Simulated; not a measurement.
## Energy of BaTiO3 along an even scaling of the cell

System: BaTiO3 (P4mm, 5 atoms in the cell).
Method: Kohn-Sham DFT of a periodic cell, r2SCAN, spin-orbit coupling, built-in PAW, no spin polarisation.

The 5 runs differ only in the geometry, by an even scaling of the cell at fixed fractional positions. The structure derives from an entry of the Crystallography Open Database.

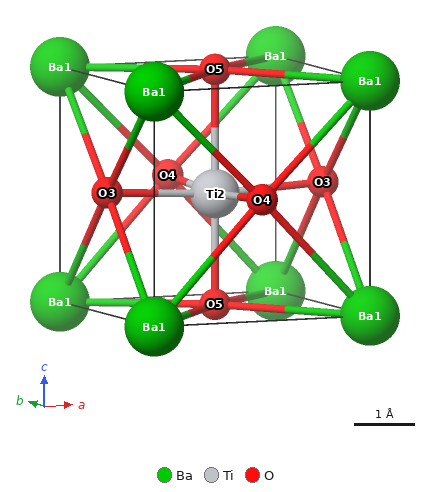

Figure 1. The structure of run 3 (ball-and-stick view of the cell of the calculation, seen slightly off an axis; atoms are numbered from 1 in the order of the input).

## Input of run 3
```yaml
crystal:
  lattice:
    - [3.9729548958, 0.0, 0.0]
    - [0.0, 3.9729548958, 0.0]
    - [0.0, 0.0, 3.9910327445]
  atoms:
    - { symbol: Ba, position: [0.0, 0.0, 0.0] }
    - { symbol: Ti, position: [0.5, 0.5, 0.49] }
    - { symbol: O, position: [0.0, 0.5, 0.517] }
    - { symbol: O, position: [0.5, 0.0, 0.517] }
    - { symbol: O, position: [0.5, 0.5, 0.019] }
hamiltonian:
  xc: r2scan
  pseudopotentials: { kind: paw_fr }
magnetization:
  noncollinear: true
  spin_orbit: true
kpoints:
  mp_grid: { grid: [7, 7, 7] }
scf:
  occupations: { method: fermi_dirac, width: 0.05 }
output:
  forces: true
  stress: true
  eigenvalues: true
```

Command:
```bash
dft run input.yaml --threads 2 --pin off --max-ram 5120MiB --backend cpu --events-out ev --progress --plain --runs-dir out
```

Run 4 differs from it as follows:
```diff
-    - [3.9729548958, 0.0, 0.0]
-    - [0.0, 3.9729548958, 0.0]
-    - [0.0, 0.0, 3.9910327445]
+    - [4.0262895137, 0.0, 0.0]
+    - [0.0, 4.0262895137, 0.0]
+    - [0.0, 0.0, 4.044610047]
```

## Results, with one run withheld

```tsv
run	volume per atom (Å³)	free energy per atom, from the lowest run given (meV)	pressure (GPa)	gap on the mesh (eV)
1	12.085	22.96	11.69	2.44
2	12.342	7.96	7.07	2.39
3	12.599	0.00	2.93	2.33
4	13.113	?	?	?
5	13.371	11.32	−7.09	2.18
```

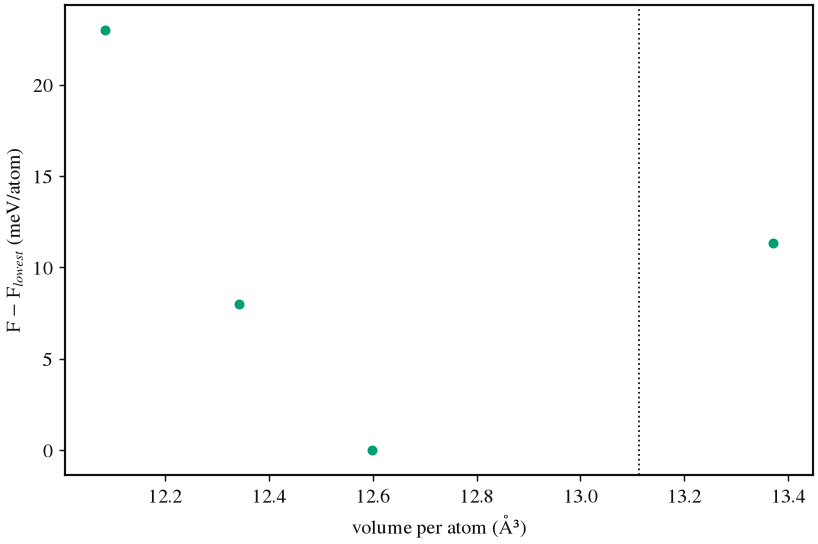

Figure 2. Free energy per atom of the runs given; the dotted line marks run 4.

What should run 4 give?

A quadratic polynomial in V^(−2/3) (the Birch–Murnaghan form), fitted to the 4 runs given, misses them by at most 0.03 meV per atom. With x = V^(−2/3) − 0.18483 Å⁻², it reads F = 0.25495 + 2033.6 x + 4.8441e+05 x² (meV per atom). At run 4 it gives 2.19 meV per atom, and the run itself gives 2.30. The slope of the fit gives a pressure −dF/dV of −4.12 GPa there, and the run prints −4.11 GPa. The fit has its minimum at 12.802 Å³ per atom, where V d²F/dV² gives 180 GPa. Cell shape and fractional positions are held, so this is the stiffness under even scaling; the relaxed bulk modulus wasn't computed. The gap on the mesh goes, without turning, from 2.44 eV in run 1 to 2.18 eV in run 5; run 4 has 2.23 eV. These are gaps of this functional on this mesh, which can miss the band edges; they aren't the measured gap.

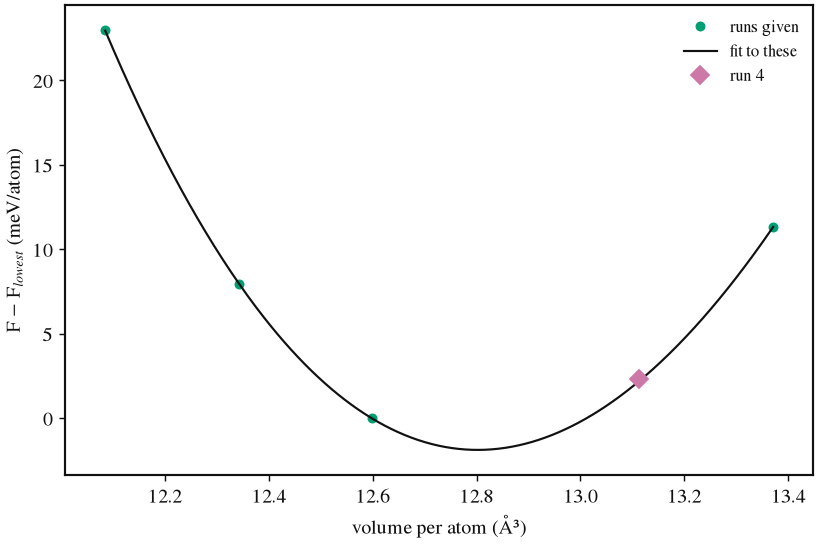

Figure 3. The fit and the withheld run.

## Output, shortened to warnings, some set-up lines, iterations and results (run 4)
```
Basis set: ecut = 500 eV, 1687 PW (Γ), exchange–correlation on 120×120×120 points (64 copies of the dense FFT grid, shifted against one another)
Symmetry: 8 space group operations + 8 with time reversal
k-points: 40 of 343 (time reversal used)
Initial density: superposition of atomic densities (chi_scale 0.1, normalization cell, long waves kept (reshape's long-wave potential 0.00 eV rms))
[...]
SCF iter   1: F=—  HF=-10169.468833 eV  |F-HF|=—  |Δ(HF+E_count)|=         —  Δρ=5.57e-2  dr2=2.47e0  dr2_τ=5.60e-2  dr2_m=0.00e0 (ungated)  ethr=3.10e-3  |M|=0.00e0 …
SCF iter   2: F=—  HF=-10169.532004 eV  |F-HF|=—  |Δ(HF+E_count)|=   6.32e-2  Δρ=3.73e-2  dr2=9.59e-1  dr2_τ=9.77e-3  dr2_m=0.00e0 (ungated)  ethr=3.10e-3  |M|=0.00e0 …
SCF iter   3: F=—  HF=-10169.501112 eV  |F-HF|=—  |Δ(HF+E_count)|=   3.09e-2  Δρ=1.17e-2  dr2=8.61e-2  dr2_τ=1.73e-3  dr2_m=0.00e0 (ungated)  ethr=2.40e-3  |M|=0.00e0 …
SCF iter   4: F=—  HF=-10169.503288 eV  |F-HF|=—  |Δ(HF+E_count)|=   2.18e-3  Δρ=2.71e-3  dr2=4.85e-3  dr2_τ=1.66e-4  dr2_m=0.00e0 (ungated)  ethr=2.15e-4  |M|=0.00e0 …
SCF iter   5: F=—  HF=-10169.503899 eV  |F-HF|=—  |Δ(HF+E_count)|=   6.11e-4  Δρ=8.70e-4  dr2=3.54e-4  dr2_τ=9.39e-6  dr2_m=0.00e0 (ungated)  ethr=1.21e-5  |M|=0.00e0 …
SCF iter   6: F=—  HF=-10169.504132 eV  |F-HF|=—  |Δ(HF+E_count)|=   2.33e-4  Δρ=6.56e-4  dr2=2.35e-4  dr2_τ=8.14e-6  dr2_m=0.00e0 (ungated)  ethr=8.84e-7  |M|=0.00e0 …
SCF iter   7: F=—  HF=-10169.504092 eV  |F-HF|=—  |Δ(HF+E_count)|=   3.94e-5  Δρ=1.09e-4  dr2=5.34e-6  dr2_τ=1.48e-7  dr2_m=0.00e0 (ungated)  ethr=5.87e-7  |M|=0.00e0 …
SCF iter   8: F=—  HF=-10169.504097 eV  |F-HF|=—  |Δ(HF+E_count)|=   4.66e-6  Δρ=6.45e-5  dr2=3.33e-6  dr2_τ=4.77e-8  dr2_m=0.00e0 (ungated)  ethr=1.33e-8  |M|=0.00e0 …
SCF iter   9: F=-10169.504096 eV  HF=-10169.504096 eV  |F-HF|=2.38e-8  |Δ(HF+E_count)|=   5.39e-7  Δρ=7.80e-6  dr2=3.77e-8  dr2_τ=9.98e-10  dr2_m=0.00e0 (ungated)  …
SCF 1 converged in 9 iterations: F = -10169.504096 eV  dr2 = 3.77e-8
SCF converged after 9 iterations
Magnetization: |M| = 0.0000 μB,  M = (+0.0000, +0.0000, +0.0000) μB
Absolute magnetization: 0.0000 μB (∫|m|)
  site 0: m = (+0.0000, +0.0000, +0.0000) μB, |m| = 0.0000 μB  (R = 1.16 Å)
  site 1: m = (+0.0000, +0.0000, +0.0000) μB, |m| = 0.0000 μB  (R = 0.79 Å)
  site 2: m = (+0.0000, +0.0000, +0.0000) μB, |m| = 0.0000 μB  (R = 0.83 Å)
  site 3: m = (+0.0000, +0.0000, +0.0000) μB, |m| = 0.0000 μB  (R = 0.83 Å)
  site 4: m = (+0.0000, +0.0000, +0.0000) μB, |m| = 0.0000 μB  (R = 0.79 Å)
Free energy (F): -10169.504096 eV
Harris-Foulkes:  -10169.504096 eV  (|F-HF|=2.38e-8)
Internal energy: -10169.504096 eV  (E = F + TS)
E sigma→0 (E₀):  -10169.504096 eV
Fermi energy:    10.794931 eV
--- Per-component energies (eV) ---
  E_band       = -187.013984
  E_kinetic    = 971.250015
  E_local      = -2123.790237  (includes V_loc(G=0)·N_el)
  E_nonlocal   = 199.219615
  E_hartree    = 826.673839
  E_xc         = -474.655868
  E_vxc        = -603.317438  (∫ρ·V_xc dr)
  E_paw        = -6770.076385  (= ΣΔE_a)
  E_vpaw       = -320.514864  (= ΣTr[D̂ρ^β])
  E_aug_tail   = 0.003214  (compensation charges beyond the density's cutoff)
  E_vtau       = 36.793025  (kinetic-family band-sum trace: ∫τ·v_τ [+ j·A + Jᵃ·Aᵃ] dr)
  E_ewald      = -2797.848600
  E_core_change = -0.279689  (= ΣΔE_core)
  E_smearing   = -0.000000  (= −TS)
  E_closure    = 0.000000  (closes the sum)
  Σ components = -10169.504096   (vs F -10169.504096, Δ=0.00e0)
--- Forces (eV/Å), atoms counted from 1 ---
  atom   1  Ba     0.00000000     0.00000000     0.03788198
  atom   2  Ti    -0.00000000     0.00000000    -0.26552072
  atom   3  O     -0.00000000    -0.00000000    -0.14301599
  atom   4  O     -0.00000000     0.00000000    -0.14301599
  atom   5  O      0.00000000     0.00000000     0.51361623
  max |Σ_I F_I| component: 5.45e-5 eV/Å
--- Stress (GPa, compression-positive) ---
       -4.366800       0.000000       0.000000
        0.000000      -4.366800       0.000000
        0.000000       0.000000      -3.584215
  P = ⅓ Tr σ = -4.1059 GPa (-41.059 kbar)
```

Cost: 5 timed runs behind this (r2SCAN single point with spin-orbit coupling; inputs of 5 atoms) took 27 to 30 s of wall time each (median 29 s), on 2 threads of Intel Xeon at 2.6 GHz (Ice Lake). The hosts were shared, so the times are rough. The program was a development build.
